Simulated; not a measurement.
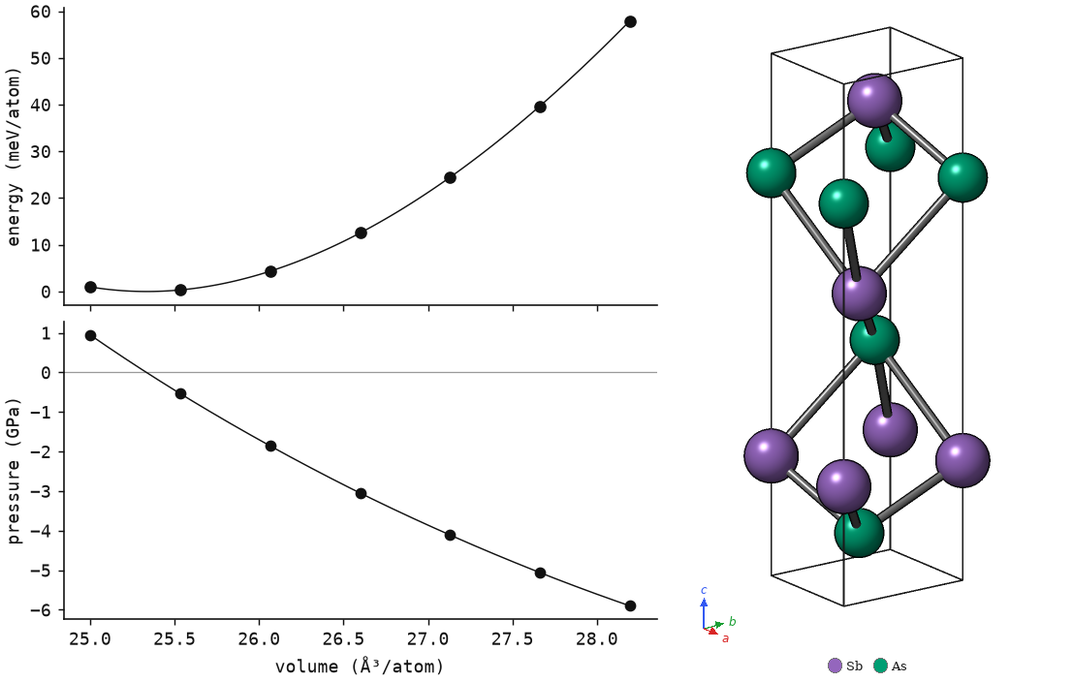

Calculation: plane-wave DFT, no spin polarisation; energies at scaled volumes of the given cell, shape and fractions fixed, counted from the fit's minimum, third-order Birch-Murnaghan fit. Level: LDA.

| setting | value |
| --- | --- |
| k mesh | 8×8×8 |
| occupations | Fermi–Dirac |
| smearing width | 0.05 eV |
| potentials | built-in PAW |
| wave cutoff | 420 eV |
| density cutoff | 1680 eV |

Cell as given: a = 4.396 Å, b = 4.396 Å, c = 4.396 Å, α = 55.09°, β = 55.09°, γ = 55.09°; 2 atoms.

Caption: Energy and pressure against volume for SbAs, space group R3m (No. 160). The conventional cell is drawn beside the plot.

A third-order Birch–Murnaghan fit gives V0 = 25.34 Å³/atom, B0 = 69.5 GPa and B′ = 4.3. The energy is 0.97 meV/atom at volume 25.00 Å³/atom and 57.90 meV/atom at 28.19 Å³/atom; the lowest computed point is at volume 25.53 Å³/atom (0.34 meV/atom), and no other minimum shows. The pressure falls from 0.94 GPa at volume 25.00 Å³/atom to −5.90 GPa at 28.19 Å³/atom, and changes sign near 25.34 Å³/atom.

Limits of the calculation: the atomic fractions, and in a volume scan the shape, are frozen while scaling, which makes layered, chain and framework solids too stiff.

Cost: the LDA equation of state behind this (2 atoms in its input) took 46 s of wall time on 2 threads of Intel Xeon at 2.5 GHz (Skylake/Cascade Lake). The host was shared with other jobs. The program was a development build.
